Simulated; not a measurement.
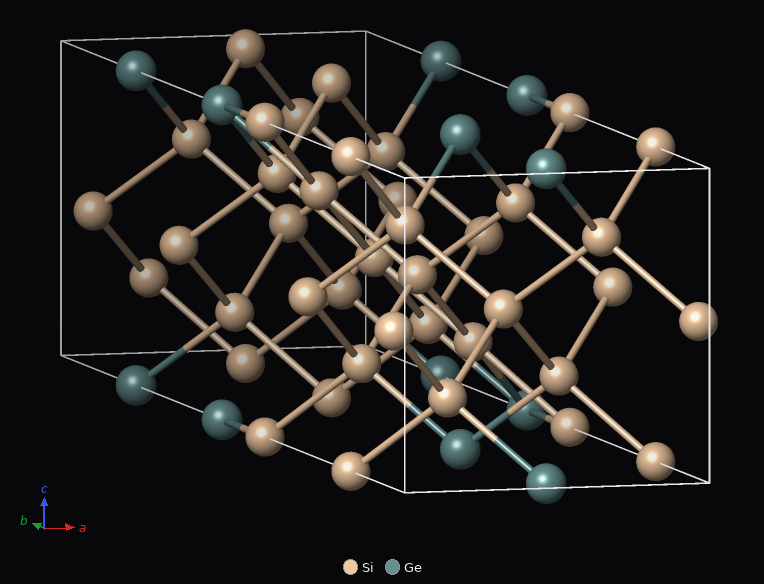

The image is a ball-and-stick drawing of a crystal, viewed slightly off an axis. The parallelepiped is the conventional unit cell.

Cell constants: a = 5.47 Å, b = 21.87 Å, c = 5.47 Å, α = 90.00°, β = 90.00°, γ = 90.00°.

The composition is Si$_{7}$Ge.

Q: State the lattice type.

A: Base-centred monoclinic.

Q: In how many dimensions do the bonds extend?

A: The bonds build a three-dimensional framework.

Starting structure: a structure listed in the Materials Project. The cell was then strained or its atoms displaced on purpose. It was run through an electronic-structure code as a DFT input.

At this level of theory the run's own cell isn't at rest (force components up to 0.9 eV/Å), so its distances can differ from those at equilibrium, the more so the softer the solid.

The r2SCAN single point behind this (16 atoms in its input) took 63 s of wall time on 2 threads of Intel Xeon 6975P-C (Granite Rapids), with a peak memory of 1.7 GiB. The host was shared, and the program was a development build.
